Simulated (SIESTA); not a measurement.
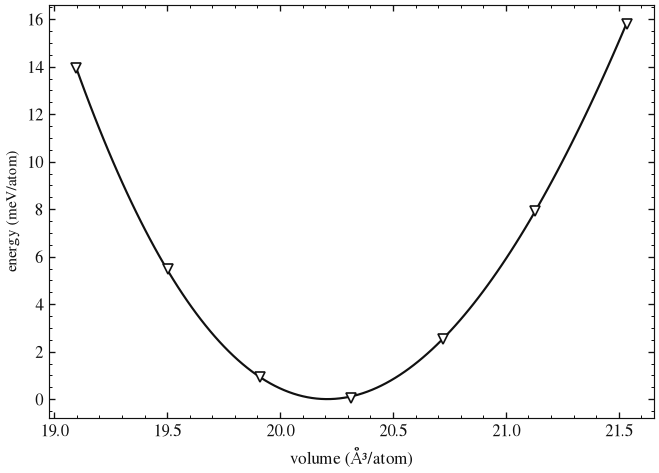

Plotted: energy against volume for PbClF, space group P4/nmm (No. 129).

The given structure:
```yaml
crystal:
  lattice:
    - [4.10600, 0.00000, 0.00000]
    - [0.00000, 4.10600, 0.00000]
    - [0.00000, 0.00000, 7.23000]
  atoms:
    - { symbol: Pb, position: [0.50000, 0.00000, 0.80000] }
    - { symbol: Pb, position: [0.00000, 0.50000, 0.20000] }
    - { symbol: Cl, position: [0.50000, 0.00000, 0.35000] }
    - { symbol: Cl, position: [0.00000, 0.50000, 0.65000] }
    - { symbol: F, position: [0.50000, 0.50000, 0.00000] }
    - { symbol: F, position: [0.00000, 0.00000, 0.00000] }
```

Method: DFT in numerical atomic orbitals with pseudopotentials, no spin polarisation; energies at scaled volumes of the given cell, shape and fractions fixed, counted from the fit's minimum, third-order Birch-Murnaghan fit (SIESTA 5.4.2). Level: PBEsol.

- k mesh: 5×5×3
- occupations: Fermi–Dirac
- smearing width: 0.05 eV
- potentials: PseudoDojo 0.4 standard, converted to PSML, two zetas on semicore shells
- program settings: basis DZP, mesh cutoff 800 Ry

This calculation gives: equilibrium volume 20.21 Å³/atom and bulk modulus 65.7 GPa.

Now the level changes from PBEsol to LDA. How do these quantities change?

The equilibrium volume falls from 20.21 to 19.39 Å³/atom (−4.1 %) and the bulk modulus rises from 65.7 to 74.4 GPa (+13 %).

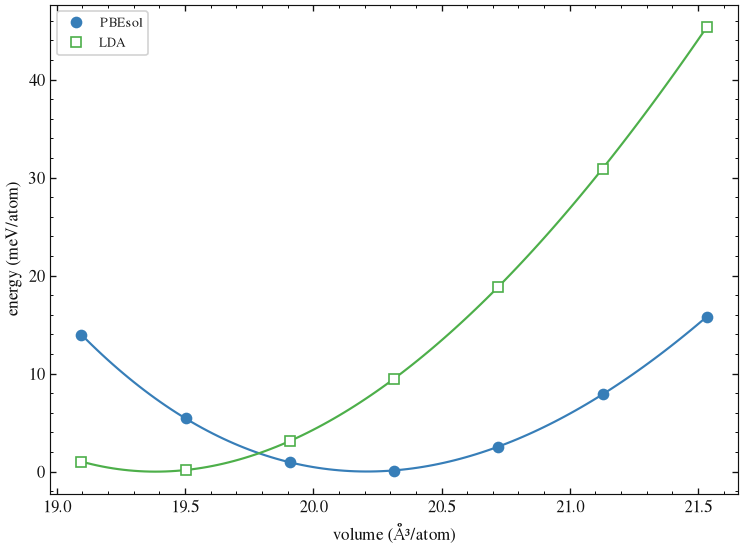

The two results together.

For both, limits of the calculation: mulliken charges of long orbitals; spin-orbit coupling left out, heavy elements; the atomic fractions, and in a volume scan the shape, are frozen while scaling, which makes layered, chain and framework solids too stiff.

V0 and the bulk modulus come from third-order Birch–Murnaghan fits.

Wall times with 6 atoms in the input: LDA single point (7 runs), 68 to 81 s each; PBEsol single point (7 runs), 72 to 86 s each; LDA equation of state, 8.6 min; PBEsol equation of state, 9.2 min. They ran on one thread of Intel Xeon 6975P-C (Granite Rapids). This isn't a like-for-like benchmark. The hosts were shared with other jobs, which can slow a run.
